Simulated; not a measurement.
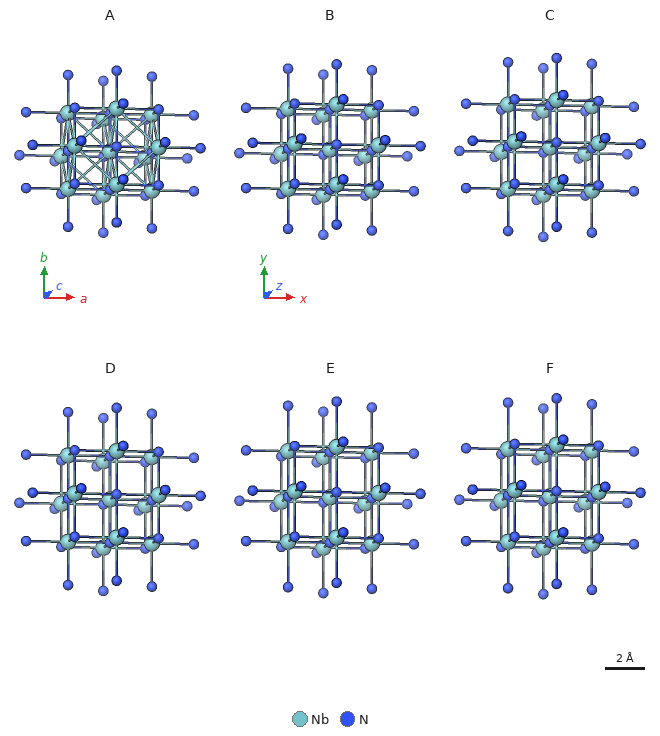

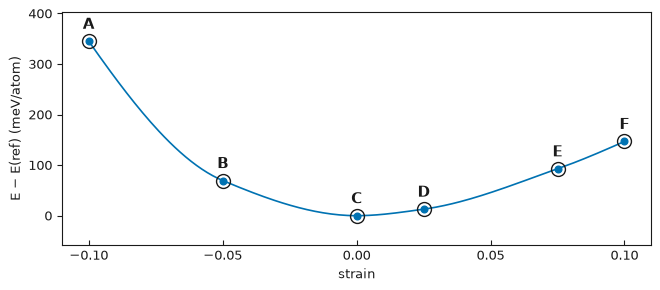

Energy scan for crystalline NbN (Fm-3m), in which the cell is strained along y alone, with the atoms kept at their fractional coordinates. x, y and z are the Cartesian axes of the input. The lettered frames are marked on the plot. The picture is a ball-and-stick view of the conventional cell (4 times the calculation's cell), seen along the c axis, with a slight tilt. Lengths and directions refer to the drawn axes.

Level of theory: DFT r2SCAN, scalar-relativistic, plane waves, PAW. Settings: plane-wave cutoff 500 eV; k-point mesh 24 × 24 × 24; occupations gaussian; smearing width 0.15 eV; no spin polarisation. Energies (free energies at the smearing named) are counted from the relaxed crystal.

### What does the scan show?

The lowest computed point lies at the strain 0.00 (0 meV/atom). The end points stand at 345 meV/atom (−0.10) and 147 meV/atom (0.10). The distortion takes the space group from Fm-3m to I4/mmm. At the strain −0.10 the cell of the drawing goes b 4.412 → 3.971 Å.

The computed points:

```tsv
strain	E − E(ref) (meV/atom)
−0.100	345
−0.050	70
0.000	0
0.025	13
0.075	93
0.100	147
```

Run times: 6 of the runs behind this (r2SCAN single point; inputs of 2 atoms) needed 23 to 49 s of wall time each (median 47 s), on one thread of Arm Neoverse V1. Launch command: `dft run input.yaml --threads 1 --pin off --max-ram 2560MiB --backend cpu --events-out ev --progress --plain --runs-dir out`. The hosts were shared, and the program was a development build.
